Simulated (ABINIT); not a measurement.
# Nb2O5 (C2) in ABINIT: relaxation of cell and atoms with PBEsol

Aim: the relaxation of cell and atoms of Nb2O5 with PBEsol.

Program: ABINIT 10.8.3 (patched build). These are calculated values, not measurements. Logs are shortened: lines on timing, memory, paths and dates and some standing lists are left out, and cuts for length are marked. The log counts tension as positive stress, the text compression.

### 1 The crystal as given

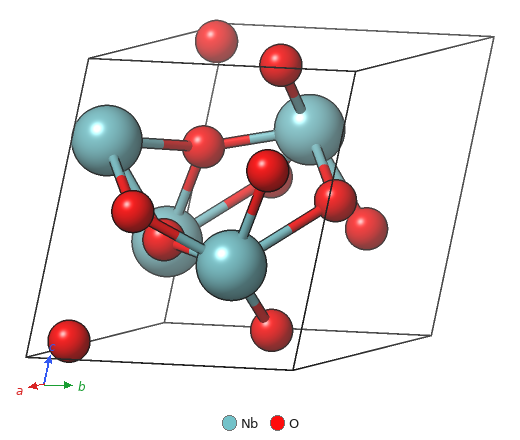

The structure, seen slightly off an axis (niobium teal, oxygen red).

The cell comes from a database or a generator and needn't be the stable form of this composition.

### 2 Relaxation of cell and atoms, PBEsol

The input, run.abi:

```
# Pseudopotentials
pp_dirpath "./"
pseudos "Nb.GGA_PBE-JTH.xml, O.GGA_PBE-JTH.xml"

# Structure
acell 3*1.0 Angstrom
rprim
     3.0911020000    -2.6263060000     0.0000000000
     3.0911020000     2.6263060000     0.0000000000
    -2.8001590000     0.0000000000     5.1307430000
ntypat 2
znucl 41 8
natom 7
typat 1 1 2 2 2 2 2
xred
     0.1503020000     0.2290920000     0.2950590000
     0.7709080000     0.8496980000     0.7049410000
     0.3626840000     0.7910660000     0.3537340000
     0.7621140000     0.8840800000     0.0360490000
     0.1159200000     0.2378860000     0.9639510000
     0.2089340000     0.6373160000     0.6462660000
     0.7171400000     0.2828600000     0.5000000000
chkprim 0
chksymtnons 0
tolsym 1.0e-6

# Plane-wave basis
ecut 23.0
pawecutdg 45.0
pawxcdev 0
pawovlp -1

# k points
kptopt 1
ngkpt 4 4 3
nshiftk 1
shiftk 0.0 0.0 0.0

# Exchange and correlation
ixc -116133

# Bands and occupations
nband 34
occopt 3
tsmear 0.05 eV

# SCF cycle
nstep 100
tolvrs 1.0e-9

# Output
iomode 3
prtwf 0
prtden 0
prteig 0
prtebands 0
enunit 1

# Relaxation
ionmov 22
ntime 60
tolmxf 0.0005
optcell 2
dilatmx 1.08
ecutsm 0.5
```

Potentials or basis: JTH PAW PBE v2.0.

On the command line:

```sh
> mpirun --bind-to none -np 4 abinit run.abi > log 2>&1
```

run.abo:

```text
.Version 10.8.3 of ABINIT
 Symmetries : space group C2 (#  5); Bravais mC (1-face-center monocl.)
================================================================================
 Values of the parameters that define the memory need of the present run
     intxc =       0    ionmov =      22      iscf =      17    lmnmax =      18
     lnmax =       6     mgfft =      54  mpssoang =       3    mqgrid =    3163
     natom =       7  nloc_mem =       2    nspden =       1   nspinor =       1
    nsppol =       1      nsym =       2    n1xccc =       1    ntypat =       2
    occopt =       3   xclevel =       2
       mpw =        3751          nfft =       69984          nkpt =          17
Pmy_natom=         2
 PAW method is used; the additional fine FFT grid is defined by:
   mgfftf=        75    nfftf =    187500
================================================================================
================================================================================

--------------------------------------------------------------------------------
------------- Echo of variables that govern the present computation ------------
--------------------------------------------------------------------------------
 -outvars: echo values of preprocessed input variables --------
            acell      1.8897261259E+00  1.8897261259E+00  1.8897261259E+00 Bohr
              amu      9.29063800E+01  1.59994000E+01
          chkprim           0
      chksymtnons           0
          dilatmx      1.08000000E+00
             ecut      2.30000000E+01 Hartree
           ecutsm      5.00000000E-01 Hartree
           enunit           1
           ionmov          22
              ixc     -116133
         kptrlatt        4    0    0      0    4    0      0    0    3
          kptrlen      3.06600896E+01
            natom           7
            nband          34
            ngfft          36      36      54
          ngfftdg          50      50      75
             nkpt          17
            nstep         100
             nsym           2
            ntime          60
           ntypat           2
           occopt           3
          optcell           2
        pawecutdg      4.50000000E+01 Hartree
          pawovlp     -1.0000000000E+00
         pawxcdev           0
           prtden           0
        prtebands           0
           prteig           0
            prtwf           0
            rprim      3.0911020000E+00 -2.6263060000E+00  0.0000000000E+00
                       3.0911020000E+00  2.6263060000E+00  0.0000000000E+00
                      -2.8001590000E+00  0.0000000000E+00  5.1307430000E+00
          spgroup           5
           tolmxf      5.00000000E-04
           tolsym      1.00000000E-06
           tolvrs      1.00000000E-09
           tsmear      1.83746611E-03 Hartree
            typat      1  1  2  2  2  2  2
           useylm           1
[... 3024 lines left out ...]
comment             : Components of total free energy in Hartree
kinetic             :  6.42595744844908E+01
hartree             :  4.46213234796044E+01
xc                  : -2.77834664480672E+01
Ewald energy        : -1.51718566350044E+02
psp_core            :  5.85438691544192E+00
local_psp           : -1.65056900805136E+02
PAW spherical_terms :  3.40676757968015E+01
internal            : -1.95755972926908E+02
'-kT*entropy'       : -3.12563793394562E-11
total_energy        : -1.95755972926939E+02
total_energy_eV     : -5.32679138927275E+03
...

--- !EnergyTermsDC
iteration_state     : {dtset: 1, itime: 21, icycle: 1, }
comment             : '"Double-counting" decomposition of free energy'
band_energy         : -1.62335059247172E+01
Ewald energy        : -1.51718566350044E+02
psp_core            :  5.85438691544192E+00
xc_dc               : -3.77258860884218E+01
PAW spherical_terms :  4.06759920581619E+00
internal            : -1.95755972241925E+02
'-kT*entropy'       : -3.12563793394562E-11
total_energy_dc     : -1.95755972241956E+02
total_energy_dc_eV  : -5.32679137063340E+03
...

--- !EnergyTermsWithPAWCore
iteration_state     : {dtset: 1, itime: 21, icycle: 1, }
comment             : 'Components of total free energy, including PAW core contributions'
Total energy        : -8.01111556135872E+03
Total energy DC     : -8.01111556067374E+03
Total energy (eV)   : -2.17993559801321E+05
Total energy DC (eV): -2.17993559782682E+05
...

 rms coord change=  4.9092E-03   atom, delta coord (reduced):
     1       -0.001902386439      0.004908342500     -0.002490149872
     2       -0.004908342500      0.001902386439      0.002490149872
     3       -0.000270917320     -0.009819547167     -0.004818618688
     4       -0.004932338787      0.003841552030      0.004889049138
     5       -0.003841552030      0.004932338787     -0.004889049138
     6        0.009819547167      0.000270917320      0.004818618688
     7        0.006035989908     -0.006035989908      0.000000000000

 Cartesian components of stress tensor (hartree/bohr^3)
  sigma(1 1)=  1.06684108E-06  sigma(3 2)=  0.00000000E+00
  sigma(2 2)=  2.51392587E-07  sigma(3 1)= -3.14547048E-07
  sigma(3 3)=  2.18046833E-06  sigma(2 1)=  0.00000000E+00

-Cartesian components of stress tensor (GPa)         [Pressure= -3.4312E-02 GPa]
- sigma(1 1)=  3.13875482E-02  sigma(3 2)=  0.00000000E+00
- sigma(2 2)=  7.39622527E-03  sigma(3 1)= -9.25429365E-03
- sigma(3 3)=  6.41515932E-02  sigma(2 1)=  0.00000000E+00

== END DATASET(S) ==============================================================
================================================================================

 -outvars: echo values of variables after computation  --------
            acell      7.3948096451E+00  7.3948096451E+00  1.0849724431E+01 Bohr
           etotal     -1.9575597224E+02
            fcart      1.6400515609E-04  3.7404885678E-05 -4.8641004333E-04
                      -1.6400515609E-04  3.7404885678E-05  4.8641004333E-04
                       1.3443744146E-04  1.0844435347E-05  8.3834340021E-05
                       3.2158471383E-04  8.7571542500E-06 -2.1924900902E-04
                      -3.2158471383E-04  8.7571542500E-06  2.1924900902E-04
                      -1.3443744146E-04  1.0844435347E-05 -8.3834340021E-05
                       1.2838066684E-20 -1.1401295055E-04  1.7234558687E-20
            rprim      7.6003528484E-01 -6.4987769557E-01  2.3122683190E-03
                       7.6003528484E-01  6.4987769557E-01  2.3122683190E-03
                      -4.6664184070E-01  0.0000000000E+00  8.8444637627E-01
           strten      1.0668410801E-06  2.5139258710E-07  2.1804683324E-06
                       0.0000000000E+00 -3.1454704794E-07  0.0000000000E+00
           xangst      3.5346471509E-01  2.1768937197E-01  1.4891200701E+00
                       2.9156318200E+00  2.1768937197E-01  3.6069607283E+00
                       2.4665967122E+00  1.0651261320E+00  1.7821349616E+00
                       4.7830918508E+00  3.3248180333E-01  2.2276813349E-01
                      -1.5139953158E+00  3.3248180333E-01  4.8733126649E+00
                       8.0249982287E-01  1.0651261320E+00  3.3139458368E+00
                       1.6345482675E+00 -1.1351081161E+00  2.5480403992E+00
             xred      1.4839961356E-01  2.3400034250E-01  2.9256885013E-01
                       7.6599965750E-01  8.5160038644E-01  7.0743114987E-01
                       3.6241308268E-01  7.8124645283E-01  3.4891538131E-01
                       7.5718166121E-01  8.8792155203E-01  4.0938049138E-02
                       1.1207844797E-01  2.4281833879E-01  9.5906195086E-01
                       2.1875354717E-01  6.3758691732E-01  6.5108461869E-01
                       7.2317598991E-01  2.7682401009E-01  5.0000000000E-01
 Calculation completed.
```

It took 9.4 min on 4 MPI ranks of Intel Xeon 6975P-C (Granite Rapids), shared host; peak memory 0.6 GiB.

Results:

* Free energy: -5326.7914 eV
* Relaxed volume: 10.99 Å³/atom
* Relaxed cell: a = 3.913 Å, b = 3.913 Å, c = 5.741 Å, α = 110.65°, β = 110.65°, γ = 81.06°
* Space group after relaxing: C2 (No. 5)
* Energy gained by relaxing: 26.0 meV/atom
* Ionic steps: 21
* Pressure after relaxing: 0.0 GPa
* Largest force after relaxing: 0.026 eV/Å
* Band gap on the k mesh: 1.88 eV, indirect (least direct gap 2.41 eV)

Forces on the atoms (eV/Å):
```
Nb   0.008  0.002 -0.025
Nb  -0.008  0.002  0.025
O    0.007  0.001  0.004
O    0.017  0.000 -0.011
O   -0.017  0.000  0.011
O   -0.007  0.001 -0.004
O    0.000 -0.006  0.000
```

Step by step:
```csv
step,energy change (eV),largest force (eV/Å),pressure (GPa),volume (Å³)
1,0.0000,0.8880,-11.73,83.30
2,-0.1477,0.4439,-1.91,80.35
3,-0.1569,0.4602,0.12,79.33
4,-0.1619,0.1493,-0.20,79.42
5,-0.1636,0.1054,-0.27,79.32
6,-0.1658,0.1136,-0.26,79.07
7,-0.1694,0.1270,-0.26,78.64
8,-0.1751,0.1372,0.03,77.72
9,-0.1646,0.4873,-1.23,77.01
10,-0.1783,0.0803,0.11,77.42
11,-0.1794,0.0731,0.13,77.37
12,-0.1806,0.0921,0.10,77.18
13,-0.1798,0.2349,-0.54,77.15
14,-0.1811,0.0641,-0.06,77.18
15,-0.1812,0.0592,-0.12,77.18
16,-0.1816,0.0318,-0.07,77.11
17,-0.1817,0.0345,-0.06,77.06
18,-0.1819,0.0336,0.01,76.97
19,-0.1820,0.0377,-0.01,76.93
20,-0.1803,0.2072,0.44,76.71
21,-0.1820,0.0265,-0.03,76.94
```

Final structure:
```
CELL_PARAMETERS angstrom
2.97414 -2.54308 0.00905
2.97414 2.54308 0.00905
-2.67919 0.00000 5.07798
ATOMIC_POSITIONS crystal
Nb 0.14840 0.23400 0.29257
Nb 0.76600 0.85160 0.70743
O 0.36241 0.78125 0.34892
O 0.75718 0.88792 0.04094
O 0.11208 0.24282 0.95906
O 0.21875 0.63759 0.65108
O 0.72318 0.27682 0.50000
```

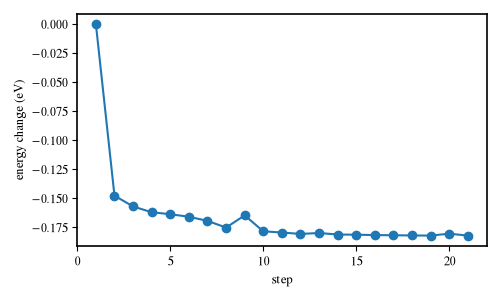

Energy along the run.

Caveat: the PAW data sets were made with another functional, which shifts forces and pressure a little; an odd mesh through Γ misses points on the zone boundary, where band edges often lie; the atomic spheres overlap. Zero-point motion and thermal expansion aren't in these numbers.
